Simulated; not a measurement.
Structure data:

```
Tb Pd
1.0
     4.07730    0.00000    0.00000
     0.00000    4.07730    0.00000
     0.00000    0.00000    4.07730
Tb Pd
1 3
Direct
  0.00000 0.00000 0.00000
  0.00000 0.50000 0.50000
  0.50000 0.00000 0.50000
  0.50000 0.50000 0.00000
```

Question: What crystal do these data define?

Answer: The structure is one of TbPd3. The symmetry is that of Pm-3m (No. 221), on a primitive cubic lattice. In terms of structure types, this is Cu₃Au (L1₂) type. The cell comprises 1 formula unit: 1 Tb, 3 Pd. The neighbours of Tb are twelve Pd in a cuboctahedral arrangement at 2.88 Å. Pd is coordinated by eight Pd and four Tb in a cuboctahedral arrangement (2.88 Å to Pd, 2.88 Å to Tb). The bonds build a three-dimensional framework.

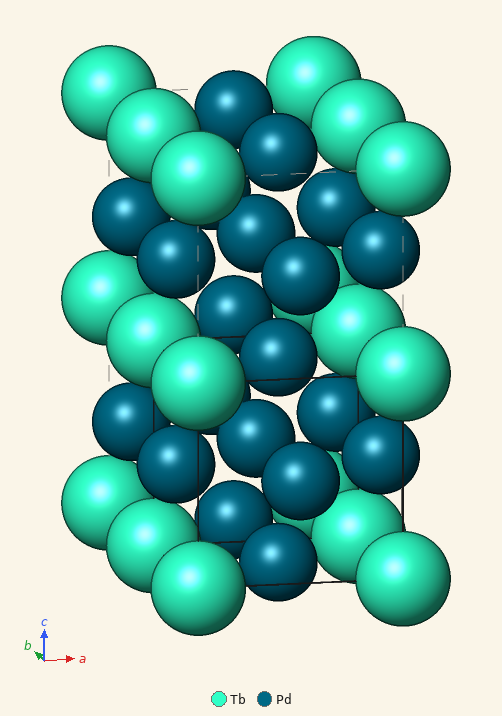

We look at a spheres-only model of the crystal slightly off an axis. The structure is repeated 1×2×2 times; solid lines mark one conventional unit cell. Colours: terbium teal, palladium blue.

The structure was taken from a structure as deposited in the Crystallography Open Database. Earlier steps of the study may have refined or changed the cell and positions. The program was used for an electronic-structure calculation on it.

At this level of theory the cell isn't at rest (compressed, at 5 GPa), so its distances can differ from those at equilibrium, the more so the softer the solid.

Cost: the run behind this (4 atoms in its input) needed 5.5 min on one thread (processor not recorded). The program was a development build.
